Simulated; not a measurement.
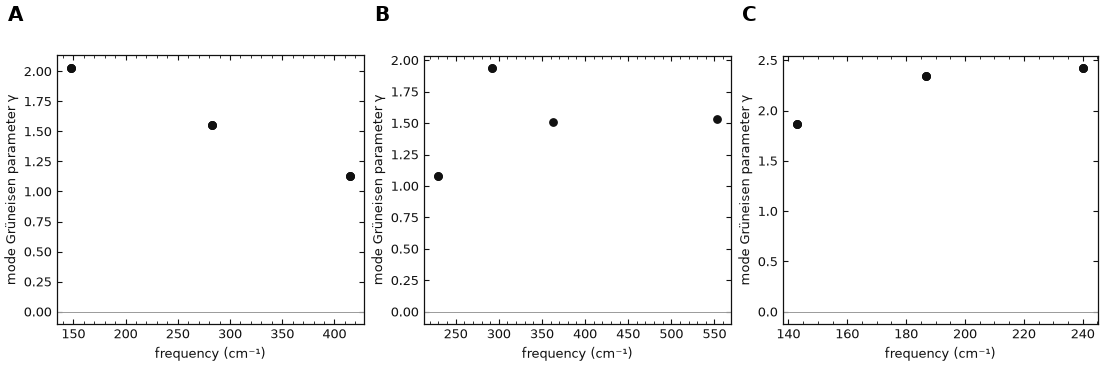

Each panel shows the mode Grüneisen parameters against frequency for one of these solids: Cu₃Pt, Pm-3m (No. 221), 12.3 Å³/atom; FeSi₂, P4/mmm (No. 123), 12.2 Å³/atom; LiZn, Fd-3m (No. 227), 13.9 Å³/atom.

Computed with an electronic-structure code: mode Grüneisen parameters, minus d ln(frequency) over d ln(volume), from cells at 0.98 and 1.02 times the rest volume with shape and atoms relaxed, modes matched by rank; plane waves with PAW datasets, Γ-centred k mesh. Level: PBEsol, no spin polarisation.

**Match the panels to the solids.**

A is LiZn (modes from 147.3 to 414.6 cm⁻¹); B is FeSi₂ (modes from 229.0 to 552.6 cm⁻¹); C is Cu₃Pt (modes from 142.9 to 240.2 cm⁻¹).

For Cu₃Pt, limits of the calculation: metal sensitive to the k mesh.

For FeSi₂, limits of the calculation: metal sensitive to the k mesh; no spin polarisation, a magnetic state may lie lower; unstable at wavevector.

For LiZn, limits of the calculation: metal sensitive to the k mesh.

Time and hardware: 18 timed runs behind this took 5.3 s to 7.9 min of wall time each (median 61 s), on one thread of various Arm Neoverse processors. The hosts were shared with other jobs. The program was a development build.
